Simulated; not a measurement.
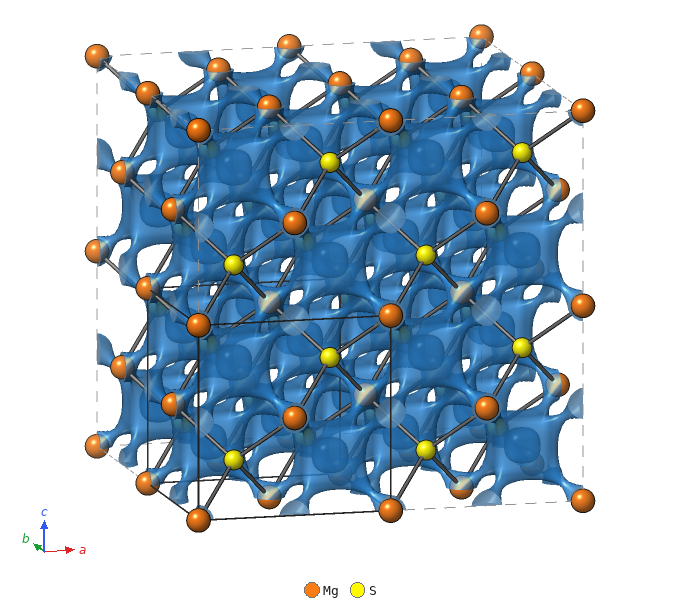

Bond-valence mismatch map for Mg2+ in MgS in space group F-43m: the blue surface encloses the points where |V − 2| < 0.5 v.u. (2×2×2 cells, view slightly off an axis). Pale faces close the region where the drawn box cuts it.

At each point the valence sum V of a Mg2+ ion is computed from the anions within 5 Å (s = exp((R0 − d)/b), R0 fitted to published crystal structures with b = 0.37 Å; R0: Mg2+–S 2.186 Å). The other Mg2+ ions are ignored. This is an empirical screen for pathways, not an energy calculation.

The cell is taken from the end point of a relaxation with DFT LDA, scalar-relativistic, plane waves, PAW.

```
Mg S
1.0
     5.59245    0.00000    0.00000
     0.00000    5.59245    0.00000
     0.00000    0.00000    5.59245
Mg S
4 4
Direct
  0.00000 0.00000 0.00000
  0.00000 0.50000 0.50000
  0.50000 0.00000 0.50000
  0.50000 0.50000 0.00000
  0.25000 0.25000 0.25000
  0.25000 0.75000 0.75000
  0.75000 0.25000 0.75000
  0.75000 0.75000 0.25000
```

> How are the low-mismatch regions connected (counting the regions that come within 0.6 Å of a Mg site)?

The regions form a three-dimensional network.

> At which mismatch do paths open?

From a mismatch of about 0.40 v.u. the regions form a three-dimensional network. These are grid estimates, good to about 0.1 v.u.

> What is the valence sum at the Mg sites themselves?

2.13 v.u., against the formal 2.

Cost: a run of the LDA cell relaxation behind this (2 atoms in its input) needed 12 s (wall time) on one thread of Arm Neoverse N1, with a peak memory of 0.28 GiB. Launch command: `dft run input.yaml --threads 1 --pin off --max-ram 1228MiB --backend cpu --events-out ev --progress --plain --runs-dir out`. The host was shared with other jobs. The program was a development build.
